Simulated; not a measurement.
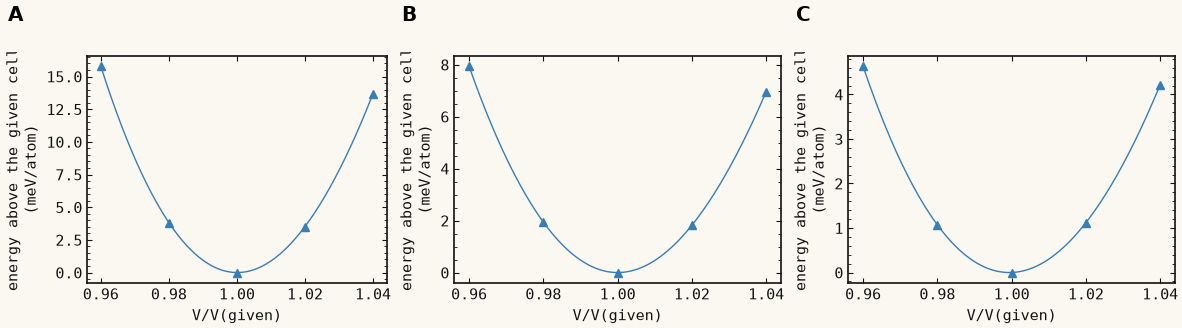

Each panel shows the energy above the given cell against V/V(given) for one of these solids: Nb₃Si, Pm-3m (No. 221), 17.1 Å³/atom; TlSbTe₂, R-3m (No. 166), 36.7 Å³/atom; ZnO, P6_3mc (No. 186), 12.8 Å³/atom.

Method: plane-wave density functional theory, PAW datasets, Gaussian smearing 0.05 eV: equation of state, the given zero-pressure cell scaled in volume with shape and atoms relaxed. Level: RPBE, no spin polarisation. The state reached is without moments.

> Which panel belongs to which solid?

A is Nb₃Si (energy above the given cell from 0.00 meV/atom to 15.77 meV/atom); B is ZnO (energy above the given cell from 0.00 meV/atom to 7.93 meV/atom); C is TlSbTe₂ (energy above the given cell from 0.00 meV/atom to 4.63 meV/atom).

For TlSbTe₂, limits of the calculation: a gap on the mesh alone may be smaller or close between its points; no spin-orbit coupling, which matters for these elements.

Timing: 15 of the runs behind this (inputs of 4 atoms) needed 0.72 to 21 s of wall time each (median 2.9 s), on 4 threads of Arm Neoverse V1 or Arm Neoverse V2. The hosts were shared with other jobs. The program was a development build.
